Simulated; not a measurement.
**Two runs on Ti₅Al₂C₃**

System: Ti₅Al₂C₃ (R-3m, 10 atoms in the cell).
Method of run A: DFT PBE, scalar-relativistic, plane waves, PAW, no spin polarisation.

The structure derives from a Materials Project entry. Text and figures count atoms from 1; the logs count them from 0 in places.

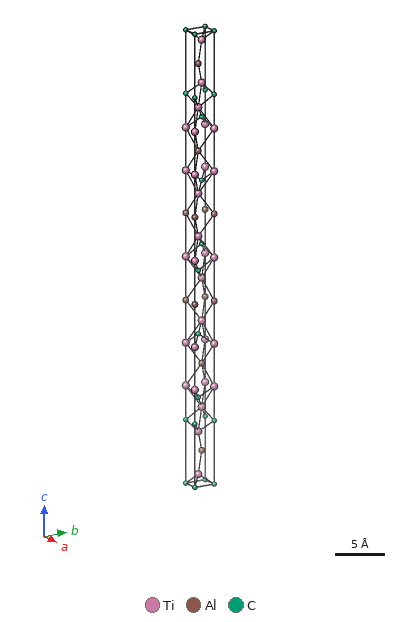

**Figure 1.** The structure (ball-and-stick view of the cell 3 times as large as that of the calculation, set on its symmetry axes, seen slightly off an axis).

**The input, run A**
```yaml
crystal:
  lattice:
    - [1.4908435336, 0.8607389154, 15.7181869774]
    - [-1.4908435336, 0.8607389154, 15.7181869774]
    - [0.0, -1.7214778308, 15.7181869774]
  atoms:
    - { symbol: Ti, position: [0.5, 0.5, 0.5] }
    - { symbol: Ti, position: [0.7846217765, 0.7846217765, 0.7846217765] }
    - { symbol: Ti, position: [0.6902067761, 0.6902067761, 0.6902067761] }
    - { symbol: Ti, position: [0.3097932239, 0.3097932239, 0.3097932239] }
    - { symbol: Ti, position: [0.2153782235, 0.2153782235, 0.2153782235] }
    - { symbol: Al, position: [0.5961124744, 0.5961124744, 0.5961124744] }
    - { symbol: Al, position: [0.4038875256, 0.4038875256, 0.4038875256] }
    - { symbol: C, position: [0.8599649495, 0.8599649495, 0.8599649495] }
    - { symbol: C, position: [0.1400350505, 0.1400350505, 0.1400350505] }
    - { symbol: C, position: [0.0, 0.0, 0.0] }
basis:
  ecutwfc: 420
kpoints:
  mp_grid: { grid: [12, 12, 12] }
hamiltonian:
  xc: pbe
scf:
  occupations: { method: gaussian, width: 0.15 }
output:
  forces: true
  stress: true
  eigenvalues: true
  write_density: true
  write_potential: true
  elf: true
  volumetric_format: npy
```

Launched with:
```bash
dft run input.yaml --threads 2 --pin off --max-ram 5120MiB --backend cpu --events-out ev --progress --plain --runs-dir out
```

Hardware: 2 threads of Intel Xeon @ 2.70GHz, 189 GiB of memory available, shared host.

**Output, shortened to warnings, some set-up lines, iterations and results (run A)**
```
Basis set: ecut = 420 eV, 2309 PW (Γ), FFT grids on a1−a2, a2, −a2+a3, exchange–correlation on 40×216×40 points (8 copies of the dense FFT grid, shifted against one another)
Symmetry: 12 space group operations
k-points: 189 of 1728
Initial density: superposition of atomic densities (neutral atoms: chi_scale 0, normalization atom), corrected by the library's trained network
[...]
SCF iter   1: F=—  HF=-14333.093488 eV  |F-HF|=—  |Δ(HF+E_count)|=         —  Δρ=4.71e-3  dr2=7.79e-2  ethr=1.77e-3  ⟨swp⟩=5.2  Hψ=36715  notcnv=0
SCF iter   2: F=—  HF=-14333.086037 eV  |F-HF|=—  |Δ(HF+E_count)|=   7.45e-3  Δρ=2.04e-3  dr2=3.12e-2  ethr=9.98e-5  ⟨swp⟩=1.8  Hψ=11069  notcnv=0
SCF iter   3: F=—  HF=-14333.083703 eV  |F-HF|=—  |Δ(HF+E_count)|=   2.33e-3  Δρ=7.02e-4  dr2=7.30e-3  ethr=4.00e-5  ⟨swp⟩=1.5  Hψ=8714  notcnv=0
SCF iter   4: F=—  HF=-14333.083223 eV  |F-HF|=—  |Δ(HF+E_count)|=   4.80e-4  Δρ=3.35e-4  dr2=7.60e-4  ethr=9.36e-6  ⟨swp⟩=1.8  Hψ=10030  notcnv=0
SCF iter   5: F=—  HF=-14333.083172 eV  |F-HF|=—  |Δ(HF+E_count)|=   5.05e-5  Δρ=1.10e-4  dr2=7.52e-5  ethr=9.75e-7  ⟨swp⟩=2.0  Hψ=10909  notcnv=0
SCF iter   6: F=—  HF=-14333.083090 eV  |F-HF|=—  |Δ(HF+E_count)|=   8.23e-5  Δρ=3.43e-5  dr2=4.89e-6  ethr=9.64e-8  ⟨swp⟩=1.5  Hψ=9165  notcnv=0  defer=1
SCF iter   7: F=—  HF=-14333.083090 eV  |F-HF|=—  |Δ(HF+E_count)|=   3.60e-7  Δρ=1.06e-5  dr2=5.03e-7  ethr=6.26e-9  ⟨swp⟩=2.0  Hψ=10435  notcnv=0  defer=1
SCF iter   8: F=-14333.083090 eV  HF=-14333.083090 eV  |F-HF|=1.36e-8  |Δ(HF+E_count)|=   4.54e-8  Δρ=3.03e-6  dr2=1.68e-8  ethr=1.28e-10  ⟨swp⟩=13.4  Hψ=54726  notcnv=0
SCF 1 converged in 8 iterations: F = -14333.083090 eV  dr2 = 1.68e-8
SCF converged after 8 iterations
Free energy (F): -14333.083090 eV
Harris-Foulkes:  -14333.083090 eV  (|F-HF|=1.36e-8)
Internal energy: -14333.044473 eV  (E = F + TS)
E sigma→0 (E₀):  -14333.063781 eV
Entropy (-TS):   -0.038616 eV (-3.862 meV/atom)
Fermi energy:    13.200893 eV
--- Per-component energies (eV) ---
  E_band       = -659.334622
  E_kinetic    = 1704.509439
  E_local      = -7434.461594  (includes V_loc(G=0)·N_el)
  E_nonlocal   = 134.863885
  E_hartree    = 3340.433329
  E_xc         = -725.013548
  E_vxc        = -865.287172  (∫ρ·V_xc dr)
  E_paw        = -6469.350156  (= ΣΔE_a)
  E_vpaw       = -879.820615  (= ΣTr[D̂ρ^β])
  E_aug_tail   = 0.000631  (compensation charges beyond the density's cutoff)
  E_ewald      = -4884.026458
  E_smearing   = -0.038616  (= −TS)
  E_closure    = 0.000000  (closes the sum)
  Σ components = -14333.083090   (vs F -14333.083090, Δ=0.00e0)
--- Forces (eV/Å), atoms counted from 1 ---
  atom   1  Ti    -0.00000000     0.00000000    -0.00000000
  atom   2  Ti     0.00000000    -0.00000000    -1.01810977
  atom   3  Ti    -0.00000000    -0.00000000     0.98685053
  atom   4  Ti     0.00000000     0.00000000    -0.98685053
  atom   5  Ti     0.00000000     0.00000000     1.01810977
  atom   6  Al    -0.00000000    -0.00000000    -0.02271239
  atom   7  Al     0.00000000     0.00000000     0.02271239
  atom   8  C      0.00000000    -0.00000000    -0.20294168
  atom   9  C      0.00000000     0.00000000     0.20294168
  atom  10  C      0.00000000     0.00000000    -0.00000000
  max |Σ_I F_I| component: 2.22e-16 eV/Å
--- Stress (GPa, compression-positive) ---
       18.917433       0.000000      -0.000000
        0.000000      18.917433      -0.000000
        0.000000      -0.000000      19.445971
  P = ⅓ Tr σ = 19.0936 GPa (190.936 kbar)
```

For run B the input was changed thus:
```diff
-  mp_grid: { grid: [12, 12, 12] }
+  mp_grid: { grid: [10, 10, 10] }
+  mixing: { algorithm: broyden, beta: 0.3, ndim: 16 }
-  write_density: true
-  write_potential: true
-  elf: true
-  volumetric_format: npy
```

What does this change do to the results?

The free energy of run B is 1.1 meV per atom lower, which comes mainly from the change of mesh; a solver setting shouldn't move a converged energy. The largest force goes from 1.018 to 0.997 eV/Å. The SCF takes 11 iterations against 8. The irreducible k-points go from 189 to 116. On the same kind of shared host run B took about 0.47 times as long.

**Output, shortened to warnings, some set-up lines, iterations and results (run B)**
```
Basis set: ecut = 420 eV, 2309 PW (Γ), FFT grids on a1−a3, a2−a3, a3, exchange–correlation on 40×40×216 points (8 copies of the dense FFT grid, shifted against one another)
Symmetry: 12 space group operations
k-points: 116 of 1000
Initial density: superposition of atomic densities (neutral atoms: chi_scale 0, normalization atom), corrected by the library's trained network
[...]
SCF iter   1: F=—  HF=-14333.103470 eV  |F-HF|=—  |Δ(HF+E_count)|=         —  Δρ=4.73e-3  dr2=5.66e-2  ethr=1.77e-3  ⟨swp⟩=5.2  Hψ=22479  notcnv=0
SCF iter   2: F=—  HF=-14333.096957 eV  |F-HF|=—  |Δ(HF+E_count)|=   6.51e-3  Δρ=2.51e-3  dr2=2.04e-2  ethr=7.26e-5  ⟨swp⟩=1.8  Hψ=6815  notcnv=0  defer=1  κ⁻¹=1.0e0(r=1)
SCF iter   3: F=—  HF=-14333.094980 eV  |F-HF|=—  |Δ(HF+E_count)|=   1.98e-3  Δρ=1.39e-3  dr2=9.14e-3  ethr=2.61e-5  ⟨swp⟩=1.8  Hψ=5635  notcnv=0  defer=1  κ⁻¹=3.9e-2(r=2)
SCF iter   4: F=—  HF=-14333.094022 eV  |F-HF|=—  |Δ(HF+E_count)|=   9.58e-4  Δρ=6.41e-4  dr2=8.27e-4  ethr=1.17e-5  ⟨swp⟩=2.0  Hψ=6438  notcnv=0  defer=1  κ⁻¹=3.7e-3(r=3)
SCF iter   5: F=—  HF=-14333.093898 eV  |F-HF|=—  |Δ(HF+E_count)|=   1.24e-4  Δρ=3.29e-4  dr2=1.32e-4  ethr=1.06e-6  ⟨swp⟩=2.0  Hψ=7156  notcnv=0  defer=1  κ⁻¹=1.7e-3(r=4)
SCF iter   6: F=—  HF=-14333.093872 eV  |F-HF|=—  |Δ(HF+E_count)|=   2.61e-5  Δρ=2.48e-4  dr2=5.57e-5  ethr=1.69e-7  ⟨swp⟩=1.9  Hψ=5729  notcnv=0  defer=1  κ⁻¹=1.8e-4(r=5)
SCF iter   7: F=—  HF=-14333.093868 eV  |F-HF|=—  |Δ(HF+E_count)|=   4.12e-6  Δρ=1.01e-4  dr2=2.24e-5  ethr=7.15e-8  ⟨swp⟩=2.0  Hψ=9822  notcnv=0  defer=1  κ⁻¹=1.3e-5(r=6)
SCF iter   8: F=—  HF=-14333.093866 eV  |F-HF|=—  |Δ(HF+E_count)|=   1.85e-6  Δρ=6.08e-5  dr2=6.15e-6  ethr=2.87e-8  ⟨swp⟩=1.7  Hψ=5531  notcnv=0  defer=1  κ⁻¹=5.1e-6(r=7)
SCF iter   9: F=—  HF=-14333.093865 eV  |F-HF|=—  |Δ(HF+E_count)|=   7.40e-7  Δρ=1.42e-5  dr2=1.79e-7  ethr=7.88e-9  ⟨swp⟩=2.0  Hψ=7360  notcnv=0  defer=1  κ⁻¹=2.5e-7(r=8)
SCF iter  10: F=—  HF=-14333.093865 eV  |F-HF|=—  |Δ(HF+E_count)|=   2.56e-8  Δρ=7.58e-6  dr2=1.25e-7  ethr=1.28e-10  ⟨swp⟩=9.2  Hψ=20684  notcnv=0  κ⁻¹=5.6e-8(r=9)
SCF iter  11: F=-14333.093865 eV  HF=-14333.093865 eV  |F-HF|=2.33e-8  |Δ(HF+E_count)|=   2.03e-9  Δρ=4.10e-6  dr2=2.44e-8  ethr=1.28e-10  ⟨swp⟩=4.5  Hψ=18271  notcnv=0
SCF 1 converged in 11 iterations: F = -14333.093865 eV  dr2 = 2.44e-8
SCF converged after 11 iterations
Stability not checked: this state was not tested for a lower state beside it, because the mixer in use, unlike msr1, does not test its closes by its own steps (another_mixer; see scf.mixing.algorithm and scf.lower_state_search)
Free energy (F): -14333.093865 eV
Harris-Foulkes:  -14333.093865 eV  (|F-HF|=2.33e-8)
Internal energy: -14333.060840 eV  (E = F + TS)
E sigma→0 (E₀):  -14333.077353 eV
Entropy (-TS):   -0.033025 eV (-3.303 meV/atom)
Fermi energy:    13.220307 eV
--- Per-component energies (eV) ---
  E_band       = -659.302805
  E_kinetic    = 1704.465531
  E_local      = -7434.465809  (includes V_loc(G=0)·N_el)
  E_nonlocal   = 134.853760
  E_hartree    = 3340.462849
  E_xc         = -725.012257
  E_vxc        = -865.285239  (∫ρ·V_xc dr)
  E_paw        = -6469.339086  (= ΣΔE_a)
  E_vpaw       = -879.803572  (= ΣTr[D̂ρ^β])
  E_aug_tail   = 0.000631  (compensation charges beyond the density's cutoff)
  E_ewald      = -4884.026458
  E_smearing   = -0.033025  (= −TS)
  E_closure    = -0.000000  (closes the sum)
  Σ components = -14333.093865   (vs F -14333.093865, Δ=0.00e0)
--- Forces (eV/Å), atoms counted from 1 ---
  atom   1  Ti     0.00000000     0.00000000     0.00000000
  atom   2  Ti     0.00000000    -0.00000000    -0.99684519
  atom   3  Ti     0.00000000    -0.00000000     0.98953354
  atom   4  Ti     0.00000000     0.00000000    -0.98953354
  atom   5  Ti     0.00000000     0.00000000     0.99684519
  atom   6  Al     0.00000000    -0.00000000    -0.03672856
  atom   7  Al     0.00000000     0.00000000     0.03672856
  atom   8  C      0.00000000    -0.00000000    -0.19264643
  atom   9  C      0.00000000     0.00000000     0.19264643
  atom  10  C      0.00000000     0.00000000     0.00000000
  max |Σ_I F_I| component: 3.05e-16 eV/Å
--- Stress (GPa, compression-positive) ---
       18.904836       0.000000       0.000000
        0.000000      18.904836      -0.000000
        0.000000      -0.000000      19.443303
  P = ⅓ Tr σ = 19.0843 GPa (190.843 kbar)
```

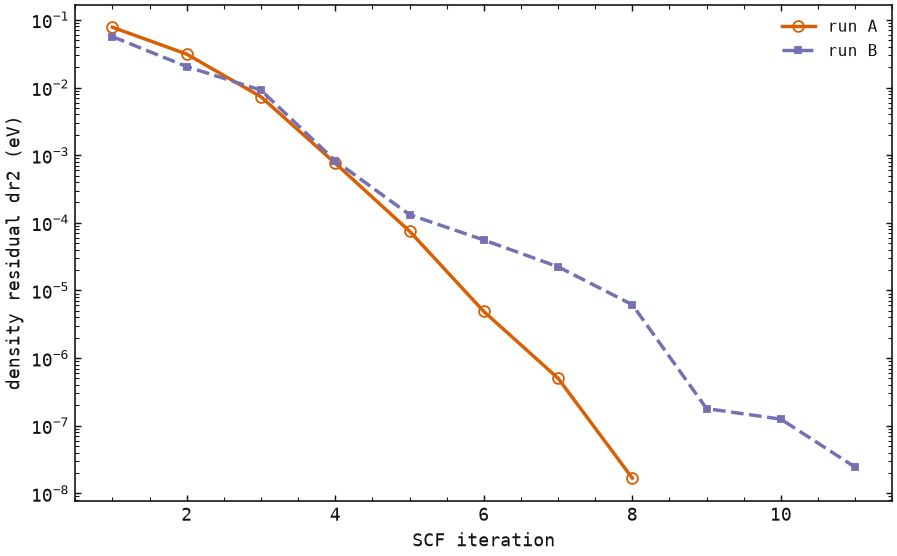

**Figure 2.** Convergence of the two runs: density residual dr2 against the SCF iteration. Run A takes 8 iterations in all, and run B takes 11.

**The two runs side by side**

| quantity | run A | run B |
| --- | --- | --- |
| outcome | converged | converged |
| free energy per atom (eV) | −1433.3083 | −1433.3094 |
| energy per atom, smearing taken to zero (eV) | −1433.3064 | −1433.3077 |
| gap on the mesh (eV) | 0.00 | 0.00 |
| pressure (GPa) | 19.09 | 19.08 |
| largest force (eV/Å) | 1.018 | 0.997 |
| SCF iterations | 8 | 11 |
| irreducible k-points | 189 | 116 |
| plane waves at Γ | 2309 | 2309 |
| wall time (shared host) | 55 s | 26 s |

For run A: The cell is under a pressure of 19.1 GPa at this level, so it is not at its volume of zero pressure. For run B: These settings are looser than, or depart from, a standard set-up, so the numbers are not reference values for this system.
